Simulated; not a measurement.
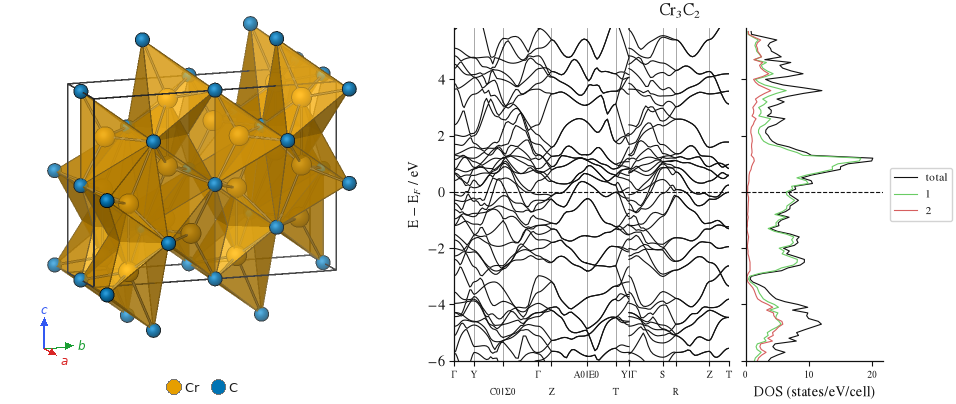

Band structure and density of states, beside the structure. Energies are counted from the Fermi level. The partial curves are projected on Löwdin-orthogonalised atomic shells.

The material is Cr₃C₂, space group Cmcm (No. 63), 10 atoms in the cell.

DFT PBE, scalar-relativistic, plane waves, PAW, no spin polarisation, 14×14×6 k mesh, Gaussian smearing of 0.1 eV.

**Assign each number in the legend. The candidates: C 2p, Cr 3d.**

1 is Cr 3d; 2 is C 2p.

**Metal, semiconductor or insulator?**

A metal: 4 bands cross the Fermi level along this path.

The run has no spin polarisation, so a magnetic state may lie lower.

Cost: the PBE single point behind this took 90 s of wall time on 4 threads of Intel Xeon Platinum 8259CL (Skylake/Cascade Lake). Shared host; development build.
